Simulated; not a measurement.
A series of calculations on Cr

## 1. Relaxation

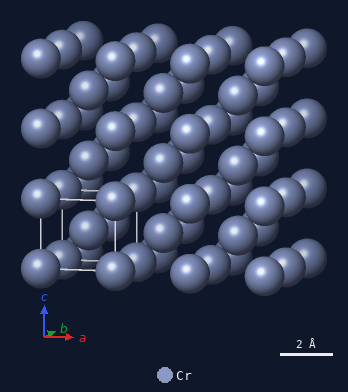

Starting structure of solid Cr (set up in I4/mmm). The picture is a spheres-only view of the cell of the calculation, repeated 3 × 2 × 3 with one cell outlined, seen slightly off an axis.

Case: biaxial strain in the a-b plane of +6.0 %; c and atoms relaxed.

Level of theory: DFT PBEsol, scalar-relativistic, plane waves, PAW.

Input file:
```yaml
crystal:
  lattice:
    - [2.9831460502, 0.0, 0.0]
    - [0.0, 2.9831460502, 0.0]
    - [0.0, 0.0, 2.7129743324]
  atoms:
    - { symbol: Cr, position: [0.0, 0.0, 0.0] }
    - { symbol: Cr, position: [0.5, 0.5, 0.5] }
basis:
  ecutwfc: 420
kpoints:
  mp_grid: { grid: [14, 14, 14] }
hamiltonian:
  xc: pbesol
scf:
  occupations: { method: gaussian, width: 0.1 }
output:
  forces: true
  stress: true
  eigenvalues: true
relax:
  adjacent_minimum: "off"
  f_tol: 0.008
  max_steps: 40
  cell: { stress_tol: 0.015, fix: [a, b, gamma] }
```

Run as
```bash
dft run input.yaml --threads 1 --pin off --max-ram 1331MiB --backend cpu --events-out ev --progress --plain --runs-dir out
```

> What does the optimiser find from here?

No atom moves by more than 0.005 Å relative to the cell. The drawn cell changes as follows: a = b unchanged at 2.983 Å, c 2.713 → 2.727 Å (+0.5 %); the volume changes by +0.5 %. Among the contacts that change: Cr1–Cr1 2.713 → 2.727 Å. The space group stays I4/mmm (No. 139). Over 3 accepted moves (5 points after the start) the energy falls by 0.5 meV per atom. All forces vanish by symmetry, so only the cell relaxes. Pressure: −17.50 GPa at the start and −18.67 GPa at the end. At 2 points the geometry stayed and the basis and grid were re-selected for the new cell (energy shift of less than 0.05 meV per atom at most each time). The run took roughly 80 core-seconds on a shared host.

## 2. Relaxation

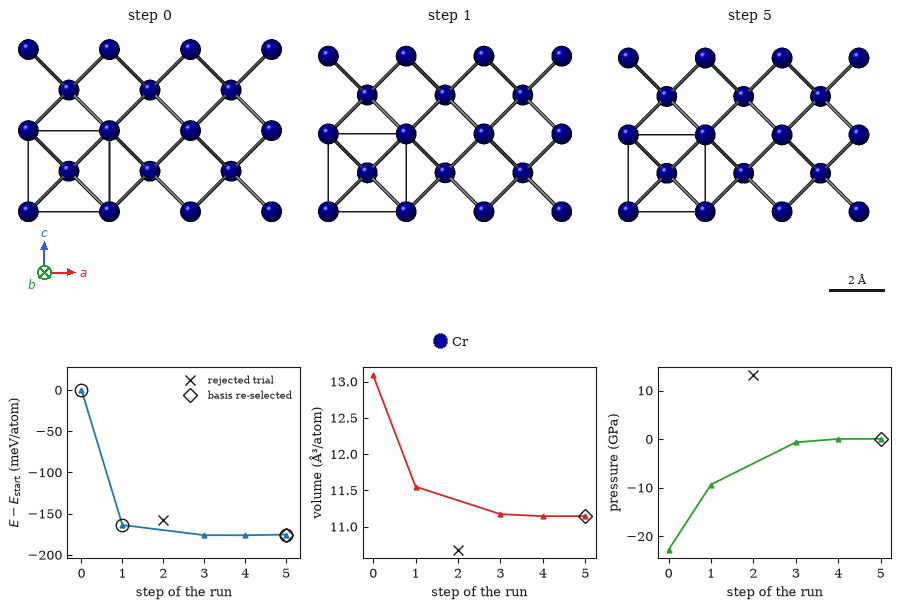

Frames of a relaxation of a crystal of Cr (set up in Im-3m) (coarse preliminary run), marked on the history of the run. A ball-and-stick model of the cell of the calculation, repeated 3 × 1 × 2 with one cell outlined, seen along the b axis.

Computed with DFT PBEsol, scalar-relativistic, plane waves, PAW.

Input
```yaml
crystal:
  lattice:
    - [2.9688993551, 0.0, 0.0]
    - [0.0, 2.9688993551, 0.0]
    - [0.0, 0.0, 2.9688993551]
  atoms:
    - { symbol: Cr, position: [0.0, 0.0, 0.0], spin: -1.69 }
    - { symbol: Cr, position: [0.5, 0.5, 0.5], spin: 1.69 }
basis:
  ecutwfc: 420
kpoints:
  mp_grid: { grid: [6, 6, 6] }
hamiltonian:
  xc: pbesol
scf:
  occupations: { method: gaussian, width: 0.1 }
output:
  forces: true
  stress: true
  eigenvalues: true
  populations: true
magnetization:
  spin_polarized: true
relax:
  adjacent_minimum: "off"
  f_tol: 0.05
  max_steps: 80
  cell: { stress_tol: 0.5 }
```

Run as
```bash
dft run input.yaml --threads 1 --pin off --max-ram 1331MiB --backend cpu --events-out ev --progress --plain --runs-dir out
```

### Describe the path.

The atoms keep their places relative to the cell (all moves are under 0.005 Å). The drawn cell changes as follows: a = b = c 2.969 → 2.814 Å (−5.2 %); the volume changes by −14.8 %. Near-neighbour distances that change, for instance: Cr1–Cr2 2.571 → 2.437 Å. The energy falls by 175 meV per atom in 3 accepted moves (5 points after the start). All forces vanish by symmetry, so only the cell relaxes. The pressure goes from −22.77 to 0.05 GPa. The line search rejected the trial step at point 2 of the run, counted from 0. At 1 point the geometry stayed and the basis and grid were re-selected for the new cell (energy shift of 0.8 meV per atom at most each time). The program noted that the starting moments weren't kept. Energy changes below include the shifts from bases selected anew. From step 0 to 1: volume −11.7 %, energy −164 meV per atom. From step 1 to 5: volume −3.5 %, energy −11.6 meV per atom.

```tsv
step	E − E(0), meV/atom	pressure, GPa	volume, Å³/atom	note
0	0.00	-22.77	13.084	
1	-163.74	-9.35	11.551	
2	-158.09	13.10	10.681	rejected
3	-176.08	-0.65	11.172	
4	-176.15	0.04	11.145	
5	-175.34	0.05	11.145	same geometry, new basis
```

## 3. Series

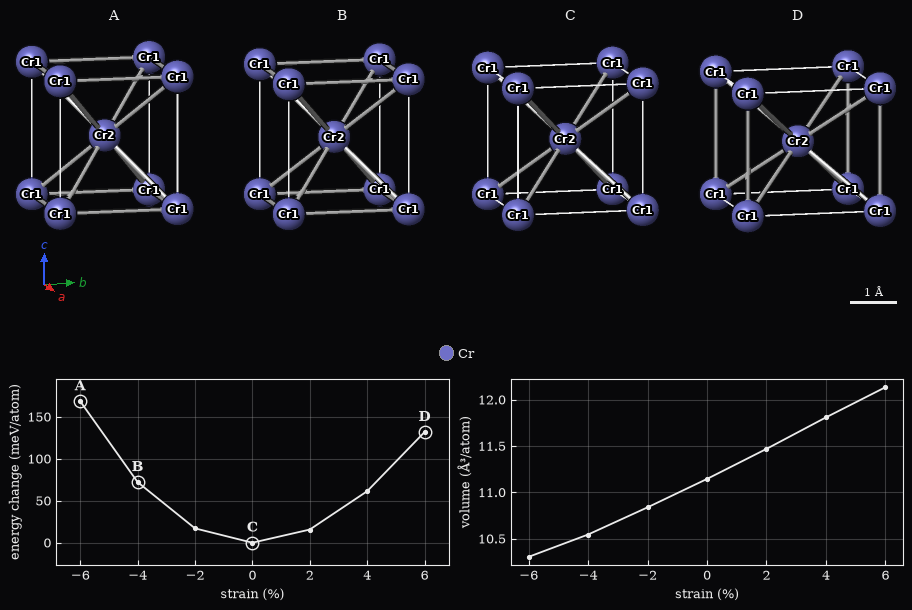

Members of a series of calculations on solid Cr (set up in Im-3m), marked on the first curve. The picture is a ball-and-stick view of the cell of the calculation, seen slightly off an axis.

These are results of DFT PBEsol, scalar-relativistic, plane waves, PAW, not measurements. Settings: plane-wave cutoff 420 eV; k-point mesh 14 × 14 × 14; occupations gaussian; smearing width 0.1 eV; no spin polarisation.

> Describe the series.

Biaxial strain in the a–b plane, c and atoms relaxed. A (strain −6.0 %): energy change 168 meV/atom, volume 10.30 Å³ per atom. B (strain −4.0 %): energy change 72.1 meV/atom, volume 10.55 Å³ per atom. C (strain 0.0 %): energy change 0.0 meV/atom, volume 11.14 Å³ per atom. D (strain 6.0 %): energy change 132 meV/atom, volume 12.13 Å³ per atom. The rest compares A with D. Cell: a = b 2.645 → 2.983 Å (+12.8 %), c 2.945 → 2.727 Å (−7.4 %). Volume +17.8 %. Near-neighbour distances before and after: Cr–Cr 2.645 → 2.983 Å, Cr–Cr 2.945 → 2.727 Å, Cr–Cr 2.381 → 2.512 Å.
